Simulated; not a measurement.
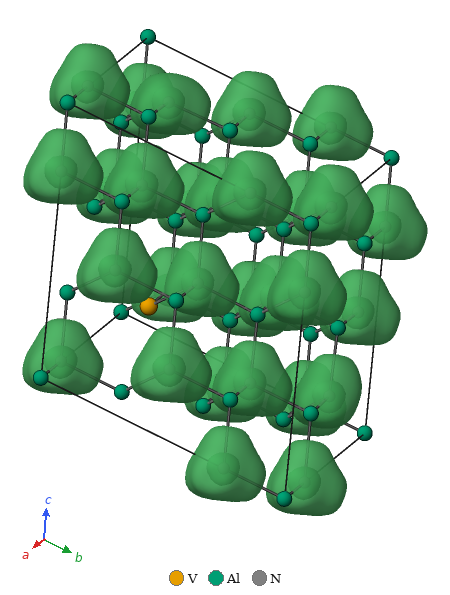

*Al15VN16 (cell with a defect). Isosurface of the ELF at 0.7 (green), seen slightly off an axis. Only the valence region is drawn (cores and ρ < 0.01 e/Å³ removed). Sticks mark near contacts.*

Spin-polarised.

These are results of DFT PBE, scalar-relativistic, plane waves, PAW, not measurements.

```
V Al N
1.0
    -4.40317    4.40317   -4.40317
     4.40317   -4.40317   -4.40317
    -4.40317   -4.40317    4.40317
V Al N
1 15 16
Cartesian
  -2.2059 0.0021 -2.1978
  -2.2064 -2.2094 0.0149
  -6.6073 0.0027 -2.1974
  -0.0132 -2.1869 -6.6028
  -6.6089 -2.1879 -0.0058
  -0.0123 -4.4024 -4.3888
  0.0077 -6.5918 -2.1953
  -2.2046 0.0028 -6.6003
  -4.3962 -4.3981 -4.3896
  -2.2019 -2.2096 -4.4098
  -2.2040 -4.4009 -2.1976
  0.0081 -2.2090 -2.1991
  -2.2029 -6.5912 0.0143
  -0.0129 -4.3985 -0.0057
  -4.4170 -2.2100 -2.1952
  -4.3956 -4.4018 -0.0054
  1.0600 -3.2613 -5.4624
  1.1035 -5.4964 -3.2989
  -3.3056 -3.3046 3.3012
  -1.1089 -1.0924 -5.4987
  -3.3001 -5.5015 -3.2938
  -1.1084 -3.2987 -3.2930
  -1.1081 -5.5021 -1.1017
  -3.2997 1.0985 -5.4984
  3.2940 -3.3048 -3.2991
  -3.3429 -1.1365 -3.3354
  -3.2997 -3.2990 -1.1019
  -1.0665 -1.1352 -1.0596
  -3.3058 -5.4956 1.1104
  -5.5056 1.0987 -3.2929
  -5.5057 -1.0929 -1.1020
  -5.4694 -3.2623 1.0684
```

What do the ELF domains correspond to?

The surface consists of 16 regions on N in which the atom's valence shell and bonds are merged, counted in one cell of 32 atoms. Regions shared between cells count once. Along the contacts the grid gives the following. Al–N (1.90 Å): the ELF peaks at about 0.90 between the atoms: a polar covalent bond. V–N (1.97 Å): the ELF peaks at about 0.85 in the valence shell of N, 0.6 Å from its nucleus, and is about 0.25 at the midpoint: no shared electron pair shows on this line.

Run time: the PBE relaxation behind this (32 atoms in its input) took 33 s of wall time on 4 threads of Arm Neoverse V1, with a peak memory of 1.1 GiB. Launch command: `dft run input.yaml --threads 4 --pin off --max-ram 10240MiB --backend cpu --events-out ev --progress --plain --runs-dir out`. The host was shared, and the program was a development build.
